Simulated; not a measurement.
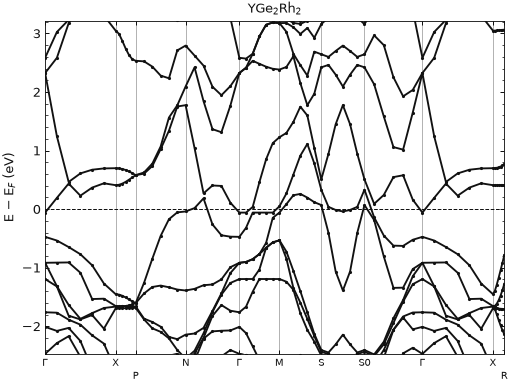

Band structure. Energies are counted from the Fermi level. The path runs straight from each named point to the next. The path has few k points, so lines between them are rough.

Q: Which Bravais lattice do the labels of the path belong to?

A: A body-centred tetragonal lattice: the path Γ–X–P–N–Γ–M–S–S0–Γ–X–R runs through the special points of its Brillouin zone.

System: YGe2Rh2, space group I4/mmm, 5 atoms in the cell.

```cif
data_structure
_symmetry_space_group_name_H-M 'I4/mmm'
_symmetry_Int_Tables_number 139
_cell_length_a 4.0841
_cell_length_b 4.0841
_cell_length_c 10.1599
_cell_angle_alpha 90.000
_cell_angle_beta 90.000
_cell_angle_gamma 90.000
_cell_volume 169.46
loop_
_atom_site_label
_atom_site_type_symbol
_atom_site_symmetry_multiplicity
_atom_site_Wyckoff_symbol
_atom_site_fract_x
_atom_site_fract_y
_atom_site_fract_z
_atom_site_occupancy
Y1 Y 2 a 0.00000 0.00000 0.00000 1
Ge1 Ge 4 e 0.00000 0.00000 0.37800 1
Rh1 Rh 4 d 0.00000 0.50000 0.25000 1
```

Computed with an electronic-structure code: DFT with PBE, PAW plane waves, no spin polarisation, 11×11×11 k mesh, 420 eV cutoff, Gaussian smearing of 0.033 eV.

Q: Does this material conduct, going by its bands?

A: A metal: bands cross the Fermi level along this path.

Q: Which levels at Γ lie nearest to the Fermi level?

A: At Γ the nearest levels lie 0.06 eV below and 2.32 eV above the Fermi level.

The atoms aren't at rest in this cell (largest force 0.4 eV/Å), so the relaxed material can differ. The cell is at 7 GPa in this functional.

Cost: the run behind this (5 atoms in its input) needed 77 s (wall time) on one thread (processor not recorded). The program was a development build.
